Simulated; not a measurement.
Zn$_{15}$PS$_{14}$ (cell charge −1, with a compensating background) (cell with a defect)

The calculation's input:

```
crystal:
  lattice:
    - [5.7693065645, -3.3309106981, 0.0]
    - [1.9231021882, -1.110303566, -9.4492875731]
    - [7.6924087527, 6.6618213961, 0.0]
  atoms:
    - { symbol: Zn, position: [0.9973102719, -0.0039696828, 1.0011669701] }
    - { symbol: Zn, position: [0.4003345488, -3.18713e-05, 0.1991318423] }
    - { symbol: Zn, position: [0.7981323032, 8.23566e-05, 0.3995402105] }
    - { symbol: Zn, position: [0.1974743324, 0.0001172983, 0.6008889438] }
    - { symbol: Zn, position: [0.599189951, -3.23771e-05, 0.8012818707] }
    - { symbol: Zn, position: [0.2209726105, 0.3347865935, 1.0001995774] }
    - { symbol: Zn, position: [0.6206243283, 0.3335056644, 0.2005464907] }
    - { symbol: Zn, position: [0.0211095437, 0.3322188232, 0.4002842853] }
    - { symbol: Zn, position: [0.4211105968, 0.3322766085, 0.6000900411] }
    - { symbol: Zn, position: [0.821069528, 0.3336064905, 0.7997903363] }
    - { symbol: Zn, position: [0.4365791954, 0.6703489052, 1.0014168409] }
    - { symbol: Zn, position: [0.8466811108, 0.6648530811, 0.1981403489] }
    - { symbol: Zn, position: [0.2433478882, 0.6667598574, 0.3986902725] }
    - { symbol: Zn, position: [0.6417585575, 0.6667134297, 0.6016012203] }
    - { symbol: Zn, position: [0.0517040924, 0.6652995474, 0.803242103] }
    - { symbol: P, position: [0.079546858, 0.751460923, 0.9989959289] }
    - { symbol: S, position: [0.4839452849, 0.7495641112, 0.1999018481] }
    - { symbol: S, position: [0.8803958222, 0.7498128801, 0.401939194] }
    - { symbol: S, position: [0.2819879852, 0.7498322672, 0.5984597534] }
    - { symbol: S, position: [0.6832036689, 0.7495912003, 0.8005941012] }
    - { symbol: S, position: [0.5286346248, 0.4160003817, 1.0002064333] }
    - { symbol: S, position: [0.9260899891, 0.4153214194, 0.201384218] }
    - { symbol: S, position: [0.3257705679, 0.4167603212, 0.4004383391] }
    - { symbol: S, position: [0.7260392607, 0.4167627503, 0.5999136979] }
    - { symbol: S, position: [0.1272166933, 0.4155384445, 0.7990958468] }
    - { symbol: S, position: [0.3043789883, 0.085779792, 1.0002286731] }
    - { symbol: S, position: [0.7034598042, 0.0852360417, 0.2004249767] }
    - { symbol: S, position: [0.1045227348, 0.082839319, 0.3999754748] }
    - { symbol: S, position: [0.5042340866, 0.0828889887, 0.6004317322] }
    - { symbol: S, position: [0.9035955552, 0.0853550771, 0.7999512763] }
  host:
    lattice:
      - [1.9231021882, 1.110303566, 9.4492875731]
      - [-1.9231021882, 1.110303566, 9.4492875731]
      - [0.0, -2.220607132, 9.4492875731]
    atoms:
      - { symbol: Zn, position: [0.9999659065, 0.9999659065, 0.9999659065] }
      - { symbol: Zn, position: [0.2222538452, 0.2222538452, 0.2222538452] }
      - { symbol: Zn, position: [0.4445320863, 0.4445320863, 0.4445320863] }
      - { symbol: S, position: [0.0832951075, 0.0832951075, 0.0832951075] }
      - { symbol: S, position: [0.5278530984, 0.5278530984, 0.5278530984] }
      - { symbol: S, position: [0.3054259561, 0.3054259561, 0.3054259561] }
total_charge: -1
basis:
  ecutwfc: 420
  xc_grid: 2
kpoints:
  mp_grid: { grid: [2, 2, 2], shift: [0.0, 0.0, 0.0] }
hamiltonian:
  xc: pbe
scf:
  occupations: { method: gaussian, width: 0.01 }
output:
  forces: true
  stress: false
  eigenvalues: true
  charged_corrections:
    defect_position: [0.08329511, 0.75011468, 1.0]
    epsilon: [[9.1423, 0.0, 0.0], [0.0, 9.1423, 0.0], [0.0, 0.0, 9.5498]]
  write_density: true
  write_potential: true
  elf: true
  volumetric_format: npy
relax:
  adjacent_minimum: "off"
  f_tol: 0.025
  max_steps: 45
```

Launched as:

```sh
dft run input.yaml --threads 4 --pin off --max-ram 10240MiB --backend cpu --events-out ev --progress --plain --runs-dir out
```

The fields are those of the run's last geometry, not of the input's.

Computed with DFT PBE, scalar-relativistic, plane waves, PAW.

Core electrons are frozen (PAW), and the valence fields are smoothed inside the atomic spheres.

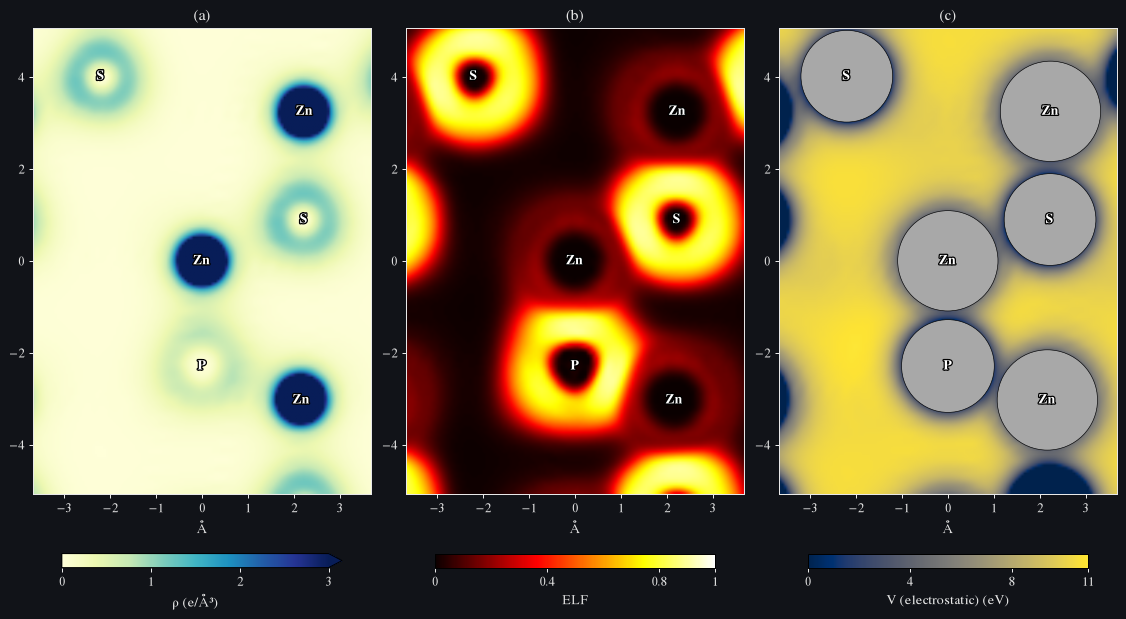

Figure 1. (a) valence pseudo-density; (b) electron localisation function; (c) electrostatic potential energy of an electron on the (001) plane of the calculation cell. Grey discs cover the atomic cores in the potential map.

### Interpret the plot.

The plane passes through Zn, P and S nuclei.
Zn–P (2.29 Å): ρ is about 0.57 e/Å³ halfway; the ELF peaks at about 0.90 in the valence shell of P, 0.8 Å from its nucleus, and is about 0.65 at the midpoint.
Zn–S (2.35 Å): ρ is about 0.5 e/Å³ halfway; the ELF peaks at about 0.90 in the valence shell of S, 0.9 Å from its nucleus, and is about 0.55 at the midpoint.
Zn–S (2.40 Å): ρ is about 0.46 e/Å³ halfway; the ELF peaks at about 0.90 in the valence shell of S, 0.8 Å from its nucleus, and is about 0.55 at the midpoint.
Between the atoms the lowest density in this plane is 0.006 e/Å³.
Outside the cores the potential energy rises away from the atoms and is highest about 2.1 Å from the nearest atoms; its zero is arbitrary.

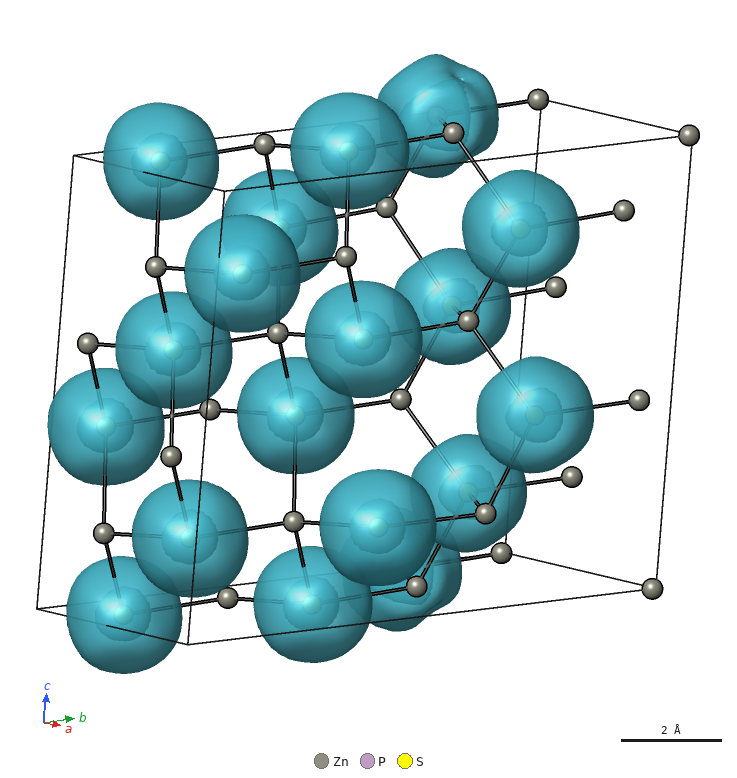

Figure 2. Isosurface of the electron localisation function at 0.7 (cyan), seen at an oblique angle. Only the valence region is drawn (cores and ρ < 0.01 e/Å³ removed). Sticks mark near contacts.

### Identify the bonds, lone pairs and shells in this picture.

The ELF exceeds this value in one region wrapped around P (its valence shell) and 14 regions wrapped around S (the valence shell of each), counted in one cell of 30 atoms. Any copies at cell faces, edges or corners count once. Along the contacts the grid gives the following. Zn–S (2.33 Å): the ELF peaks at about 0.90 in the valence shell of S, 0.8 Å from its nucleus, and is about 0.55 at the midpoint.

### Does the calculation give a band gap?

It is gapped, with a Kohn–Sham gap of 1.7 eV at the computed k-points (the band edges may lie off the mesh, which would make the gap smaller).

The PBE relaxation behind this (30 atoms in its input) took 77 s on 4 threads of Arm Neoverse V1, with a peak memory of 2.5 GiB. The machine was shared, and the program was a development build.
